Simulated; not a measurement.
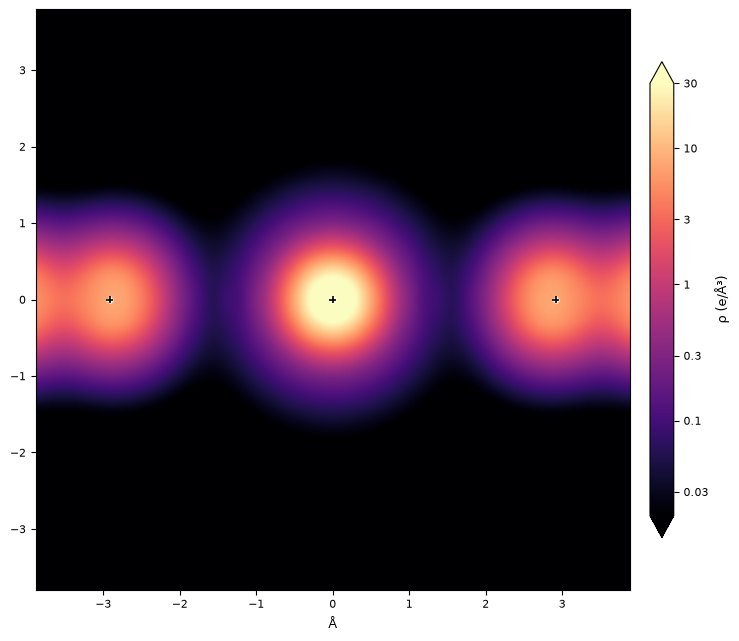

The valence pseudo-density on a plane through atoms (crosses mark nuclei in the plane).

The calculation used DFT PBEsol, scalar-relativistic, plane waves, PAW.

Candidates:
A. SnO, a = 3.81 Å, b = 3.81 Å, c = 9.50 Å, α = 90.00°, β = 90.00°, γ = 90.00°. Space group P4/nmm; a cell that goes back to a database of computed crystals (as listed there, or changed since), not necessarily the ambient phase.
B. CuO2, a = 2.42 Å, b = 6.45 Å, c = 7.07 Å, α = 90.00°, β = 90.00°, γ = 90.00°. Space group Pmmm; a cell that goes back to a database of computed crystals (as listed there, or changed since), not necessarily the ambient phase; not relaxed (largest force 1.1 eV/Å); computed pressure about −2 GPa in this cell; computed without spin polarisation.
C. Ti2Co, a = 6.73 Å, b = 6.73 Å, c = 6.73 Å, α = 90.00°, β = 90.00°, γ = 90.00°. Space group Fd-3m; computed pressure about 16 GPa in this cell; spin-polarised.

> Which system is this?

Candidate B: CuO2 on the (110) plane of the conventional cell, which holds Cu and O.

Wall time of the runs: PBEsol single point (2 runs, 3 to 6 atoms), 52 to 57 s each on one thread; PBEsol cell relaxation (8 atoms), 9 min on 2 threads. They ran on Arm Neoverse V1 or Intel Xeon at 2.5 GHz (Skylake/Cascade Lake). Each time covers all that its run computed. The hosts were shared, and the program was a development build.
